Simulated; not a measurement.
Ga₈AsP₆: several calculations on one system

**1. Relaxation**

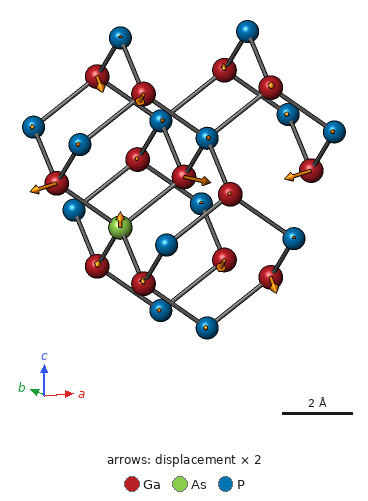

A relaxation of a defect cell of composition Ga8AsP6. The starting structure is drawn; orange arrows show the displacements, magnified 2 times.

A ball-and-stick model of the atoms within 5.0 Å of the atom that moves most (axes of the conventional cell (2 times the calculation's cell) (origin shifted)), seen slightly off an axis. Lengths and directions refer to the drawn axes.

Case: As after trading places with the vacancy, charge +0, atoms relaxed.

These are results of DFT PBE, scalar-relativistic, plane waves, PAW, not measurements. (plane-wave cutoff 420 eV; k-point mesh 2 × 2 × 2; occupations gaussian; smearing width 0.02 eV; no spin polarisation; atoms relaxed in a fixed cell; force threshold 0.02 eV/Å; at most 60 steps)

**Describe the change and its energy.**

After 9 geometry steps the energy has fallen by 0.315 eV per cell of the calculation. Largest force component: 0.57 eV/Å at the start, 0.012 eV/Å at the end. The largest moves, 0.43 Å, are those of Ga atoms. By element the largest moves are Ga 0.43 Å, As 0.24 Å, P 0.07 Å. The lattice vectors keep their values. Near-neighbour distances that change, for instance: As–Ga 2.384 → 2.581 Å, Ga–P 2.384 → 2.471 Å, Ga–P 2.384 → 2.333 Å, As–Ga 2.384 → 2.420 Å. Among the angles between lasting bonds that change: Ga–As–Ga 109.5° → 133.0°, As–Ga–P 109.5° → 96.3°, P–Ga–P 109.5° → 119.3°. The run took 35 s on 4 threads of Intel(R) Xeon(R) Platinum 8375C CPU @ 2.90GHz (Ice Lake), with other jobs on the host, peak memory 1.1 GiB.

Limits of the set-up: the k-point mesh may be coarse for a cell with partly filled bands; the periodic images lie only 7.8 Å apart, so the values are limited by the cell's size.

**2. Relaxation**

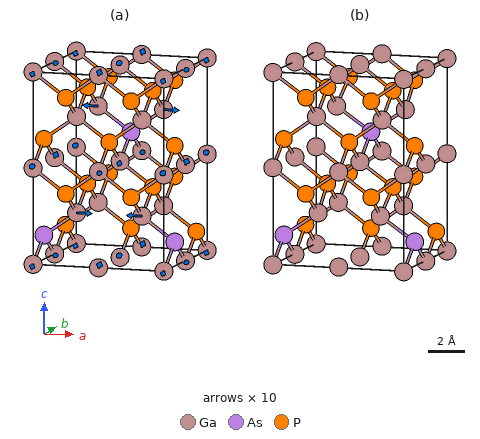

The structure of a defect cell of composition Ga8AsP6 before (left) and after (right) a relaxation, at one scale. The blue arrows give the displacements, 10 times their true length.

A ball-and-stick model of the conventional cell (2 times the calculation's cell), seen slightly off an axis. Lengths and directions refer to the drawn axes.

Case: As on a P site beside a P vacancy, charge +0, atoms relaxed.

Computed with an electronic-structure code, DFT PBE, scalar-relativistic, plane waves, PAW. Settings: plane-wave cutoff 420 eV; k-point mesh 2 × 2 × 2; occupations gaussian; smearing width 0.02 eV; collinear spin; atoms relaxed in a fixed cell; force threshold 0.02 eV/Å; at most 60 steps.

Q: Describe what moved and what it gained.

A: After 2 accepted moves (3 points after the start) the energy has fallen by 0.125 eV per cell of the calculation. Largest force component: 0.56 eV/Å at the start, 0.019 eV/Å at the end. 1 step only repeated the SCF at the same geometry. The largest moves, 0.097 Å, are those of Ga atoms. By element the largest moves are Ga 0.097 Å, P 0.007 Å, As 0.006 Å. The lattice vectors keep their values. Some distances before and after: As–Ga 2.384 → 2.461 Å, As–Ga 2.384 → 2.433 Å, Ga–P 2.384 → 2.401 Å, Ga–P 2.384 → 2.371 Å. Bond angles that change, for instance: Ga–P–Ga 109.5° → 112.8°, Ga–P–Ga 109.5° → 106.3°, As–Ga–P 109.5° → 106.6°. Cost: 28 s on 4 threads of Intel(R) Xeon(R) Platinum 8375C CPU @ 2.90GHz (Ice Lake) (shared host), peak memory 1.2 GiB.

Limits of the set-up: the k-point mesh may be coarse for a cell with partly filled bands; the periodic images lie only 7.8 Å apart, so the values are limited by the cell's size.

**3. Path**

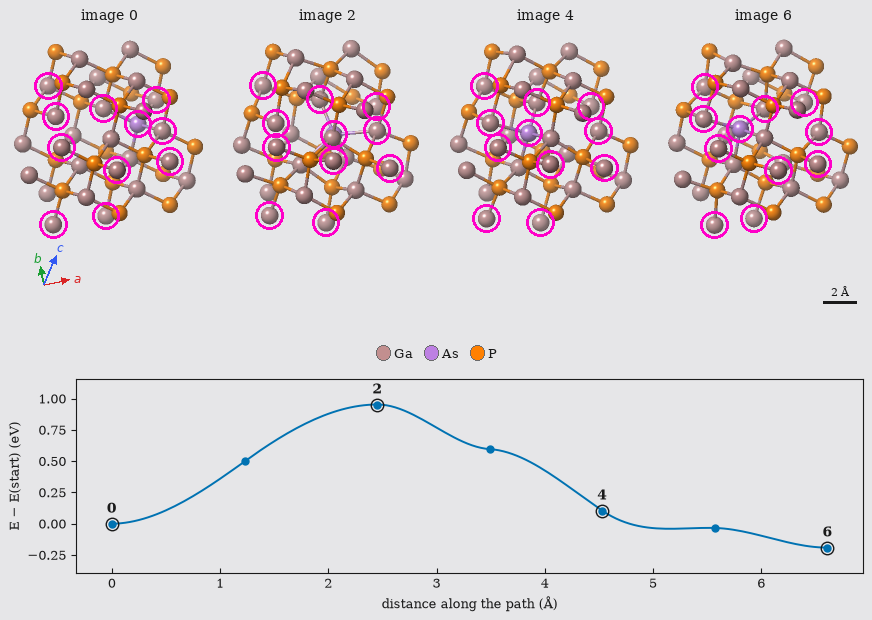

NEB run on a defect cell of composition Ga₈AsP₆ (15 atoms in the cell). Images are numbered from 0 (start) to 6 (end). Style: ball-and-stick. Shown: the atoms within 6.1 Å of the middle of the path, from a free direction. The atoms that move most are ringed. Bonds to atoms that aren't drawn are left out.

These are results of DFT PBE, scalar-relativistic, plane waves, PAW, not measurements. Settings: plane-wave cutoff 420 eV; k-point mesh 2 × 2 × 2; Gaussian smearing 0.02 eV; 5 movable images; climbing image.

What happens along the path, and what is the barrier?

Answer. The As atom travels furthest, 3.90 Å from end to end, along −a, on a path that bends up to 0.54 Å away from the straight line. At the highest image its nearest neighbour (Ga) is 2.40 Å away, against 2.43 Å at the start, and the surrounding atoms stand up to 0.66 Å off the mean of their end positions. Forward barrier 0.95 eV, backward barrier 1.14 eV, with image 2 at the top; the reaction energy is −0.19 eV. The band converged in 27 iterations, with a climbing image at the top.

Limits of the set-up: the k-point mesh may be coarse for a cell with partly filled bands; the periodic images lie only 7.8 Å apart, so the values are limited by the cell's size.

Cost: 9.4 min on 4 threads of Intel(R) Xeon(R) Platinum 8375C CPU @ 2.90GHz (Ice Lake), on a shared host, peak memory 1.7 GiB.
